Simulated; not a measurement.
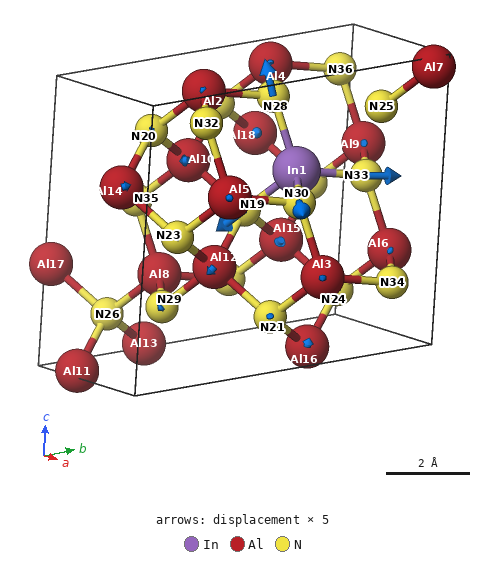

This is a relaxation of a defect cell of composition Al17InN18. The starting structure is drawn; blue arrows show the displacements, 5 times their true length.

The picture is a ball-and-stick view of the cell of the calculation (origin shifted), seen slightly off an axis.

Method: DFT PBEsol, scalar-relativistic, plane waves, PAW. (plane-wave cutoff 420 eV; k-point mesh 2 × 2 × 2; occupations gaussian; smearing width 0.02 eV; mesh shifted by (0.5, 0.5, 0.5); no spin polarisation; atoms relaxed in a fixed cell; force threshold 0.03 eV/Å; at most 40 steps)

**What happened in the run?**

After 4 geometry steps the energy has fallen by 1.957 eV per cell of the calculation. The largest force component goes from 5.5 to 0.018 eV/Å. The largest move is that of an N atom, 0.21 Å along [−1 −1 −1]. By element the largest moves are N 0.21 Å, Al 0.05 Å, In 0.01 Å. The cell doesn't change. Among the contacts that change: In–N 1.904 → 2.105 Å, In–N 1.892 → 2.081 Å, Al–N 1.892 → 1.858 Å, Al–N 1.904 → 1.873 Å. Bond angles that change, for instance: In–N–Al 110.8° → 105.5°, N–Al–N 108.1° → 102.9°, In–N–Al 108.1° → 103.3°.

Limits of the set-up: the periodic images lie only 7.3 Å apart, so the values are limited by the cell's size.

Time and hardware: the PBEsol relaxation behind this (36 atoms in its input) needed 14 s (wall time) on 8 threads of Arm Neoverse V1, with a peak memory of 0.77 GiB. The command was `dft run input.yaml --threads 8 --pin off --max-ram 16384MiB --backend cpu --events-out ev --progress --plain --runs-dir out`. The host was shared with other jobs. The program was a development build.
